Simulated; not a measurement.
La$_{3}$Ir. A set of calculations on one system.

Space group Pnma. The cell comes from a database of computed structures, not from a measurement.

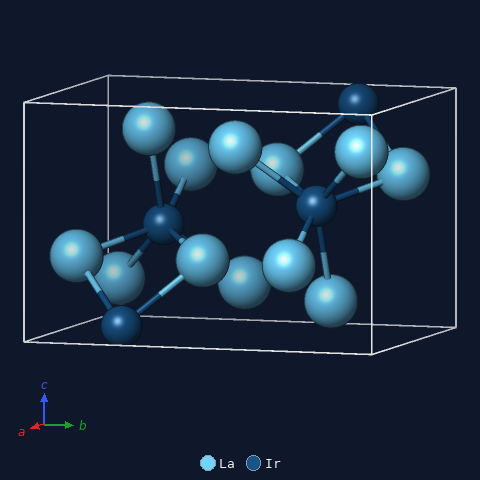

The conventional cell.

```
CELL_PARAMETERS angstrom
7.39002 0.00000 0.00000
0.00000 10.24251 0.00000
0.00000 0.00000 6.72578
ATOMIC_POSITIONS crystal
La 0.65956 0.06875 0.32451
La 0.15956 0.43125 0.17549
La 0.34044 0.56875 0.67549
La 0.84044 0.93125 0.82451
La 0.34044 0.93125 0.67549
La 0.84044 0.56875 0.82451
La 0.65956 0.43125 0.32451
La 0.15956 0.06875 0.17549
La 0.54884 0.25000 0.85250
La 0.04884 0.25000 0.64750
La 0.45116 0.75000 0.14750
La 0.95116 0.75000 0.35250
Ir 0.87507 0.25000 0.06538
Ir 0.37507 0.25000 0.43462
Ir 0.12493 0.75000 0.93462
Ir 0.62493 0.75000 0.56538
```

Theory: DFT PBE, scalar-relativistic, plane waves, PAW.

Core electrons are frozen (PAW), so the maps are meaningful between the atoms, not at the nuclei.

### 1. Bonding charge

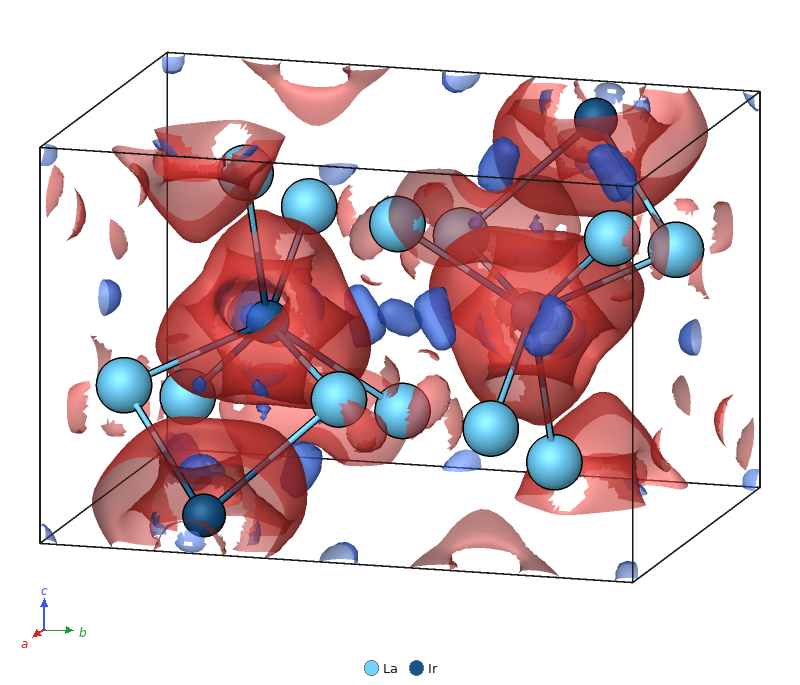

Density of the crystal less the sum of free-atom densities: red surfaces at +0.02 and blue ones at −0.02 e/Å³, in the conventional cell seen slightly off an axis (the regions close to the nuclei are left out). Cores are masked to 1.0 Å (La) and 0.9 Å (Ir).

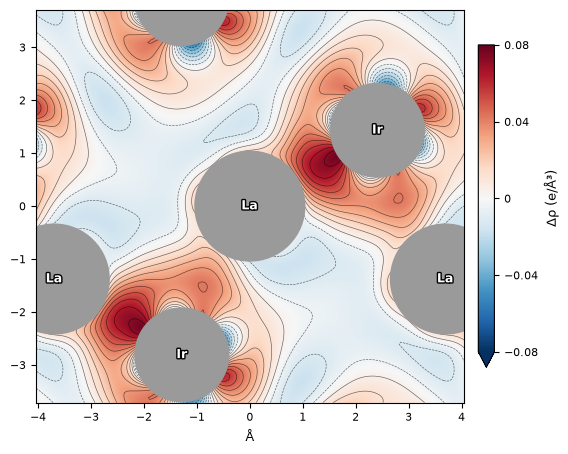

Second picture: a map on the (010) plane of the conventional cell, with grey discs over the atomic cores.

Read the map: where is density gained and where lost?

Ir–La (2.80 Å): Δρ is +0.07 e/Å³ at the midpoint. Over the whole cell, outside the masked cores, the largest gain, 0.08 e/Å³, lies 1.1 Å from an iridium nucleus and 1.7 Å from a lanthanum one, and the largest loss lies at the edge of the masked core of Ir. The rearranged charge, half the integral of |Δρ|, is about 0.20 e an atom. Bader charges: La +0.69 and Ir −2.07 e. Among metals such charges hang on how the charge between the atoms is shared out.

### 2. States by energy

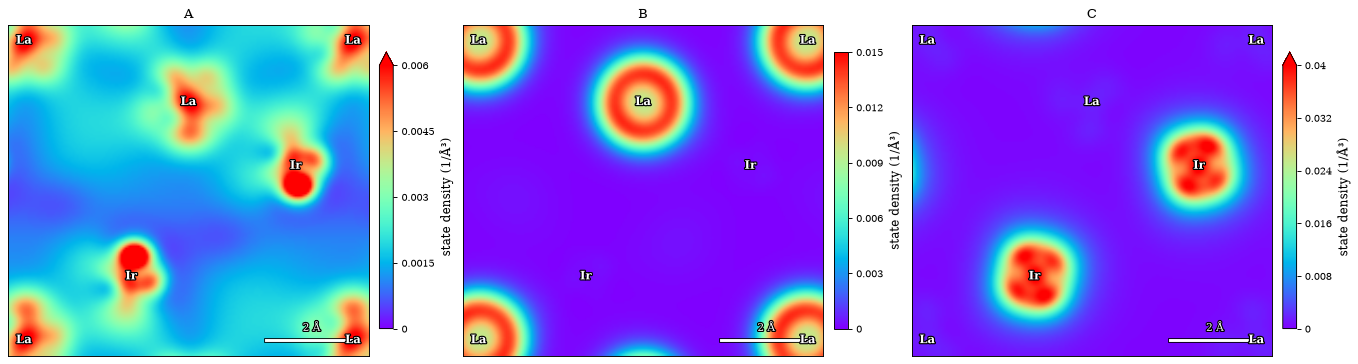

La$_{3}$Ir: densities of the states in three energy windows, on the (010) plane of the conventional cell.

The windows, about the Fermi level, are −17.1 to −15.9 eV, −3.0 to −1.5 eV and −0.25 to +0.25 eV. Which panel shows which?

Panel A: −0.25 to +0.25 eV, the states at the Fermi level, mainly La 5d (75 %) and La 4f (10 %) (semilocal functionals place f levels too near the Fermi level).
Panel B: −17.1 to −15.9 eV, a separate group of bands (semicore or deep states), mainly La 5p (over 95 %).
Panel C: −3.0 to −1.5 eV, the middle third of the occupied valence band, mainly Ir 5d (70 %) and La 5d (20 %).
The characters are Löwdin shares on a minimal set of atomic orbitals.

### 3. Change of volume

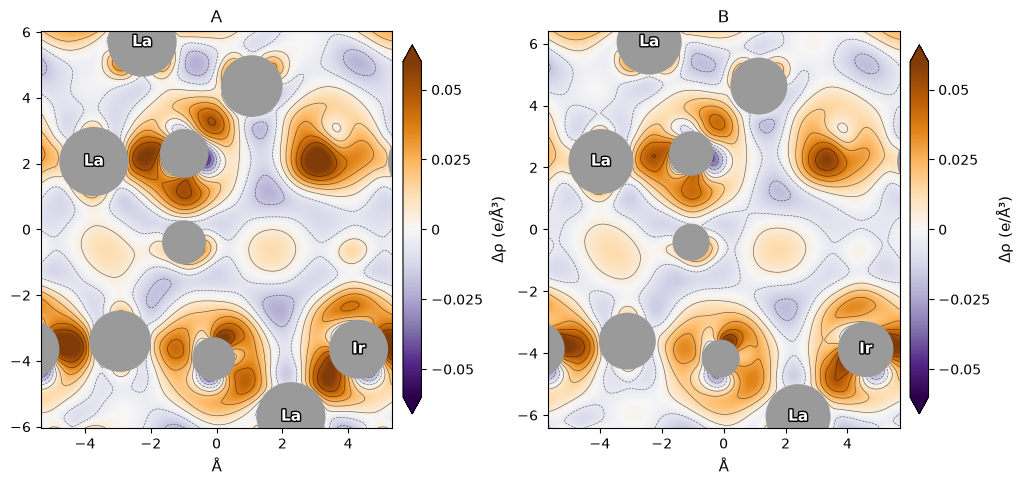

La$_{3}$Ir: deformation density on the (111) plane of the conventional cell at two volumes, with the same fractional coordinates and one colour scale. Grey discs cover the cores.

How do the two volumes compare, and how does the bonding charge respond?

B is the larger cell: B has 120 % of the volume of A.
- From A to B, Ir–La goes from 2.80 to 2.98 Å, and Δρ at its midpoint from +0.07 to +0.05 e/Å³.
- The pressure is 0.1 GPa in A and −7.0 GPa in B.
- The rearranged charge is 0.20 e an atom in A and 0.20 e in B.
- The scaled cell isn't relaxed: forces reach 0.6 eV/Å.

### 4. Putting it together

The two pressures give a mean stiffness −ΔP/Δln V of about 39 GPa over this range, with the atoms held at their fractional positions.

Run times: 3.1 min (base cell), 2.6 min (state densities) and 3.9 min (scaled cell), on 4 threads of Arm Neoverse N1, with other jobs on the host.
